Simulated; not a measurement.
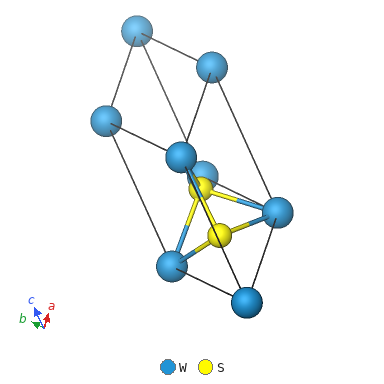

System: WS₂, space group R3m (No. 160). The picture shows the cell.

Structure:
```xyz
3
Lattice="1.5650 0.9036 6.0579 -1.5650 0.9036 6.0579 0.0000 -1.8071 6.0579" Properties=species:S:1:pos:R:3 pbc="T T T"
W     0.0000    0.0000    0.0120
S     0.0000    0.0000    4.5102
S     0.0000    0.0000    7.6305
```

How it was computed, with an electronic-structure code: proper piezoelectric stress tensor of an insulator from Berry phases at small strains, Voigt columns xx yy zz yz xz xy, Cartesian axes of the cell vectors; plane waves with PAW datasets, Γ-centred k mesh. Level: LDA, no spin polarisation.

- wave cutoff: 420 eV
- k mesh: 12×12×12
- occupations: fixed
- pressure: 0 GPa
- ions: relaxed
- strain amplitude: 0.002

What does the calculation give for the piezoelectric tensor e in Voigt notation?

The largest components, equal in size at 0.442 C/m², are e16, e21 and e22. Eight components exceed 1 % of the largest: e15 = 0.038, e16 = 0.442, e21 = 0.442, e22 = −0.442, e24 = 0.038, e31 = 0.012, e32 = 0.012, e33 = 0.137 C/m².

|  | xx | yy | zz | yz | xz | xy |
| --- | --- | --- | --- | --- | --- | --- |
| x | 0.000 | 0.000 | 0.000 | 0.000 | 0.038 | 0.442 |
| y | 0.442 | −0.442 | 0.000 | 0.038 | 0.000 | 0.000 |
| z | 0.012 | 0.012 | 0.137 | 0.000 | 0.000 | 0.000 |

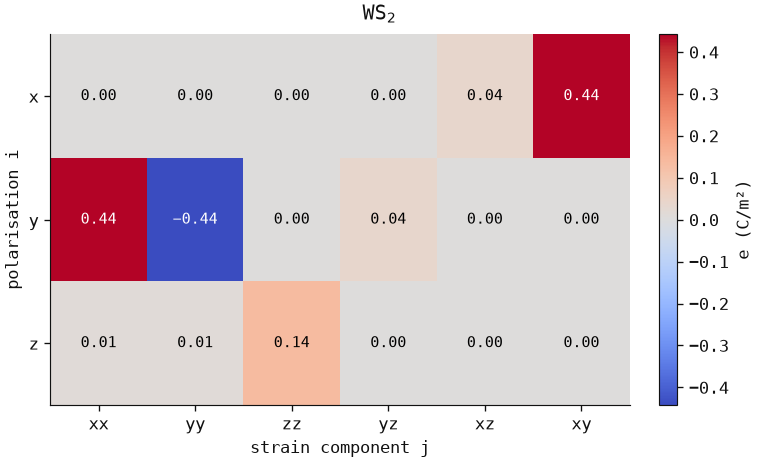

The LDA elastic-constant run behind this (3 atoms in its input) took 18 min of wall time on one thread of Arm Neoverse V2, with a peak memory of 1.1 GiB. Launch command: `dft run input.yaml --threads 1 --pin off --max-ram 3072MiB --backend cpu --events-out ev --progress --plain --runs-dir out`. The host was shared with other jobs. The program was a development build.
